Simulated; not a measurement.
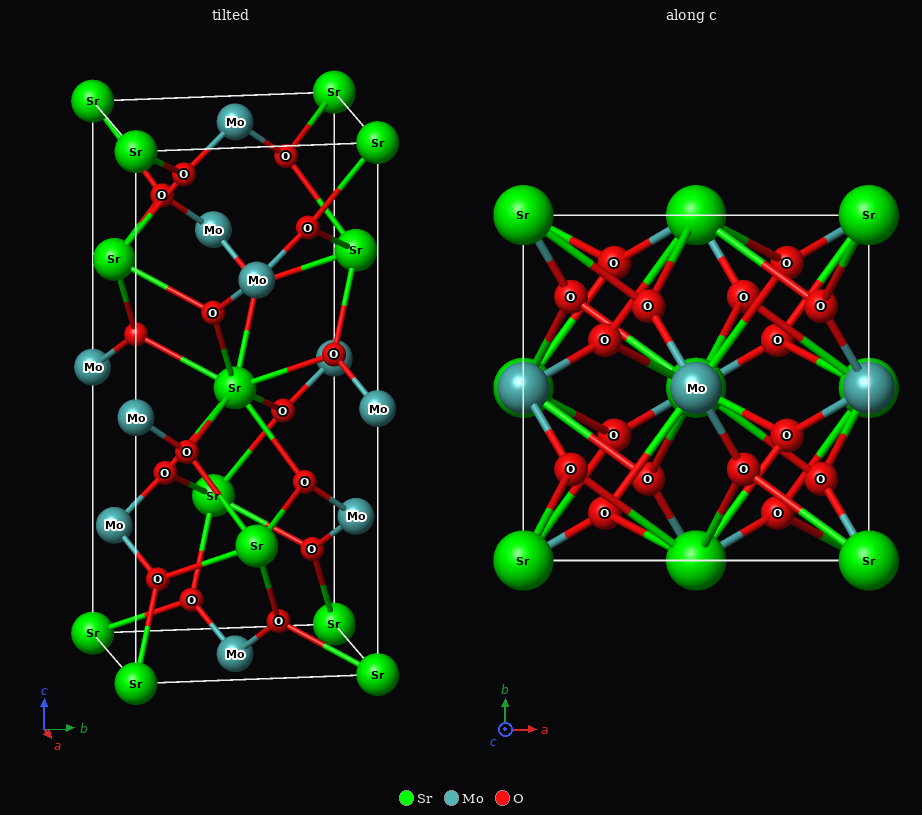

An orthographic ball-and-stick view of the structure, slightly off an axis and along the c axis. One conventional unit cell is outlined, and atoms on its boundary appear in each equivalent place.

SrMoO₄, space group I4_1/a (No. 88), a = 5.410 Å, b = 5.410 Å, c = 11.986 Å, α = 90.00°, β = 90.00°, γ = 90.00°. The model was built from a structure listed in the Materials Project. Earlier steps of the study may have refined or changed the cell and positions. It went into a calculation with the program.

This one geometry was computed with an electronic-structure code (DFT, plane waves, PAW) at six levels of theory: PBE, HSE06, dielectric-dependent PBE0 (fraction 1/eps_inf of PBE), r2SCAN, LDA and LC-wPBE. It was relaxed beforehand with r2SCAN.

Question: Which level gives the highest pressure at this volume, and what does that say about its equilibrium volume?

Answer: Highest: PBE (3.7 GPa), which points to the largest equilibrium volume. Lowest, with the smallest volume: LDA (-4.8 GPa). Levels within 0.5 GPa of each other can't be told apart.

Question: How does the band gap change with the level of theory?

Answer: LDA: a gap of 3.71 eV, direct; PBE: a gap of 3.78 eV, direct; r2SCAN: a gap of 4.16 eV, direct; HSE06: a gap of 5.25 eV, direct; dielectric-dependent PBE0 (fraction 1/eps_inf of PBE): a gap of 6.26 eV, direct; LC-wPBE: a gap of 10.84 eV, direct.

Question: Collect the results in a table.

Answer:
| level | cutoff (eV) | k-mesh of the run's cell | gap (eV) | pressure (GPa) |
| --- | --- | --- | --- | --- |
| PBE | 420 | 6×6×6 | 3.78 | 3.7 |
| HSE06 | 420 | 4×4×4 | 5.25 | -1.9 |
| dielectric-dependent PBE0 (fraction 1/eps_inf of PBE) | 420 | 4×4×4 | 6.26 | -2.6 |
| r2SCAN | 500 | 6×6×6 | 4.16 | 0.0 |
| LDA | 420 | 6×6×6 | 3.71 | -4.8 |
| LC-wPBE | 420 | 4×4×4 | 10.84 | -4.2 |

Gaps are taken on the k-mesh or band path of each run.

Run times: 6 timed runs behind this (inputs of 12 atoms) took 15 s to 6.4 min of wall time each (median 97 s), on 4 threads of Arm Neoverse V2. For example: LDA single point, 15 s; PBE band structure, 20 s; r2SCAN single point, 37 s; LC-wPBE single point, 2.6 min; HSE06 single point, 4.4 min. Launch command: `dft run input.yaml --threads 4 --pin off --max-ram 7372MiB --backend cpu --events-out ev --progress --plain --runs-dir out`. The times give a sense of scale, and aren't a controlled comparison. The hosts were shared with other jobs. The program was a development build.
